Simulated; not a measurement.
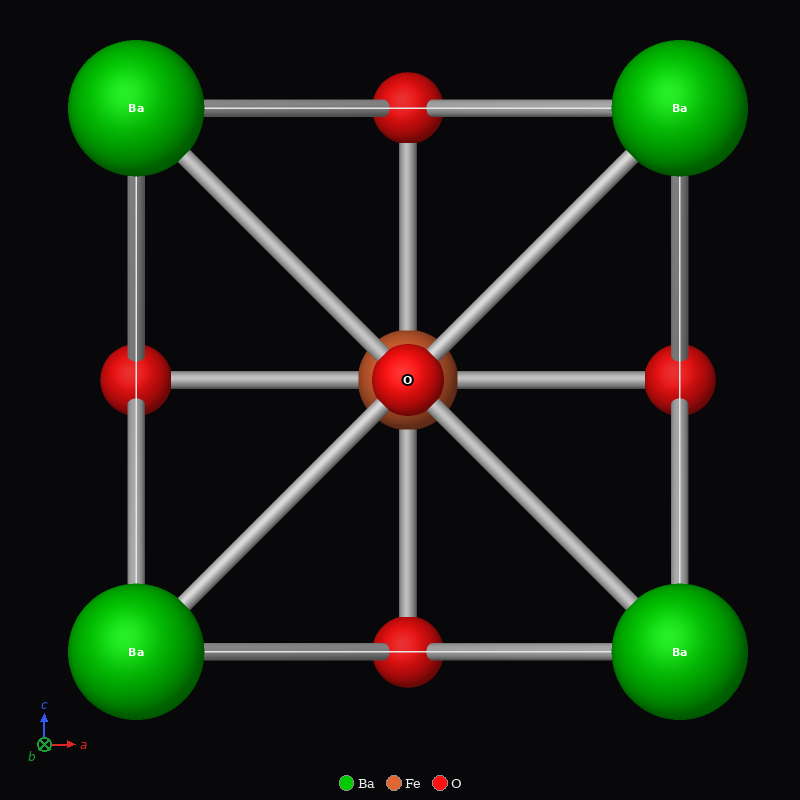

The crystal in a ball-and-stick representation, seen along the b axis. Thin lines show the conventional unit cell, with boundary atoms drawn in all their periodic places.

Edges and angles: a = 4.02 Å, b = 4.02 Å, c = 4.02 Å, α = 90.00°, β = 90.00°, γ = 90.00°.

The composition is BaFeO₃.

**What is the coordination of Fe?**

Each Fe has six O in an octahedral arrangement at about 2.0 Å.

**Does the bonding give isolated units, chains, sheets or a framework?**

The bonds build a three-dimensional framework.

Starting structure: a structure as deposited in the Crystallography Open Database. Earlier steps of the study may have refined or changed the cell and positions. A calculation with the program used it as input.

At this level of theory the cell isn't at rest (stretched, at -13 GPa), so its distances can differ from those at equilibrium, the more so the softer the solid.

Timing: the PBEsol single point behind this (5 atoms in its input) took 25 s of wall time on one thread of Arm Neoverse V1, with a peak memory of 0.44 GiB. The host was shared, and the program was a development build.
